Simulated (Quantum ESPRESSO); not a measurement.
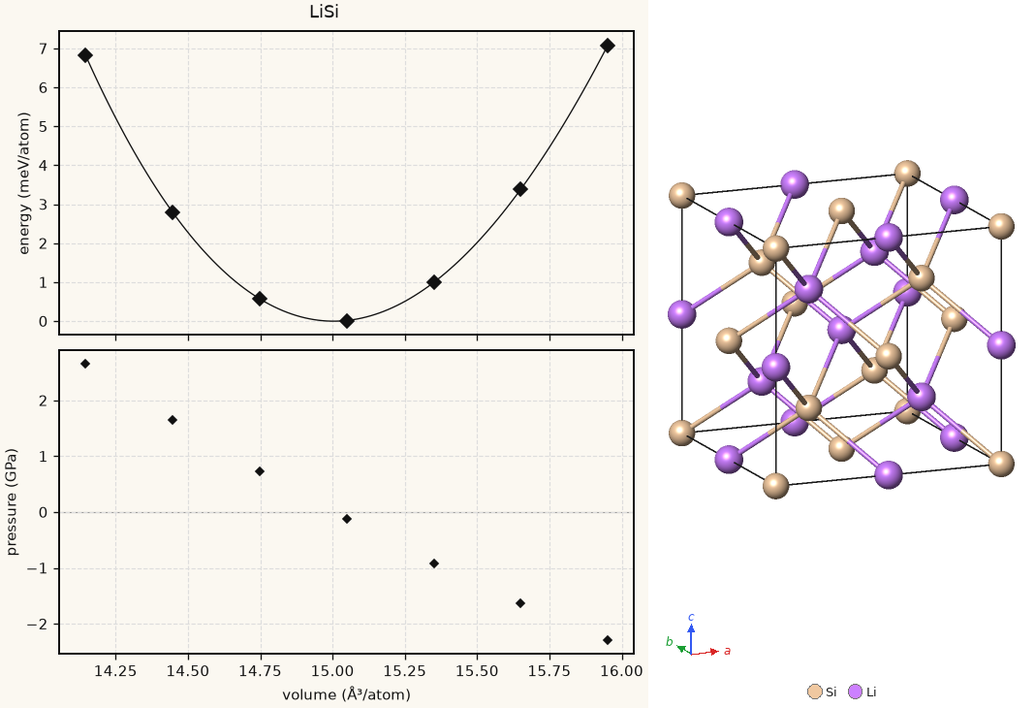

The plot gives the computed energy and pressure against volume for LiSi, space group Fd-3m (No. 227). The conventional cell is drawn beside the plot.

Cell as given: a = 4.399 Å, b = 4.399 Å, c = 4.399 Å, α = 60.00°, β = 60.00°, γ = 60.00°; 4 atoms.

Method: plane-wave DFT, no spin polarisation; energies at scaled volumes of the given cell, shape and fractions fixed, counted from the fit's minimum, third-order Birch-Murnaghan fit (Quantum ESPRESSO 7.5). Level: PBE.

k mesh 7×7×7; occupations Fermi–Dirac; smearing width 0.05 eV; potentials SSSP 1.3 efficiency PBE; wave cutoff 748.3 eV; density cutoff 5987 eV.

Question: What equilibrium volume and bulk modulus follow from the curve?

Answer: A third-order Birch–Murnaghan fit gives V0 = 15.00 Å³/atom, B0 = 41.2 GPa and B′ = 3.0.

Question: How does the pressure vary with volume?

Answer: It falls from 2.65 GPa at volume 14.15 Å³/atom to −2.29 GPa at 15.95 Å³/atom, and changes sign near 15.00 Å³/atom.

The computed values:

```tsv
volume (Å³/atom)	energy (meV/atom)	pressure (GPa)
14.15	6.83	2.65
14.45	2.80	1.65
14.75	0.57	0.73
15.05	0.01	-0.13
15.35	0.99	-0.92
15.65	3.39	-1.63
15.95	7.08	-2.29
```

Run time: the PBE equation of state behind this (4 atoms in its input) took 2.4 min of wall time on one thread of Intel Xeon Platinum 8488C (Sapphire Rapids). Command: `OMP_NUM_THREADS=1 pw.x -in pw.in > pw.out`. The host was shared, so the time is rough.
